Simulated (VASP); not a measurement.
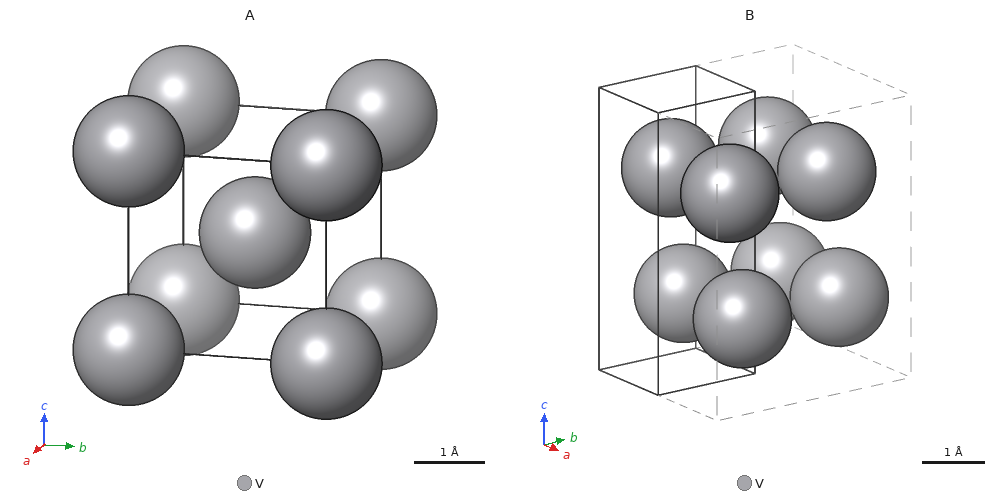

Two structures of V, each relaxed (cell and atoms) at zero pressure; conventional cells in solid outline, small ones repeated, each panel with its own scale. Alike in all runs: VASP 6.6.1; functional PBEsol; VASP's PAW PBE potentials, release 64 (V); cutoff 580 eV; occupations gaussian, width 0.1 eV; no spin polarisation; no spin-orbit coupling.

**Name the structure in each panel.**

A: body-centred cubic (W type), Im-3m; B: hexagonal close-packed (Mg type), P6₃/mmc.

**Rank them by energy, lowest first.**

A, then B (+274 meV/atom), static energies at zero smearing.

**Collect the results in a table.**

| panel | space group | E − E(lowest) (meV/atom) | volume (Å³/atom) |
| --- | --- | --- | --- |
| A | Im-3m | 0 | 12.8 |
| B | P6₃/mmc | 274 | 13.1 |

The starts are database entries or structure types tried for this composition, and the most stable form need not be among them.

Time and hardware: of two timed runs behind this (PBEsol cell relaxation), the shorter took 26 s of wall time and the longer 4.1 min, on one MPI rank of Intel Xeon Platinum 8488C (Sapphire Rapids). Launch command: `mpirun -np 1 vasp_std > vasp.out`. The hosts were shared with other jobs.
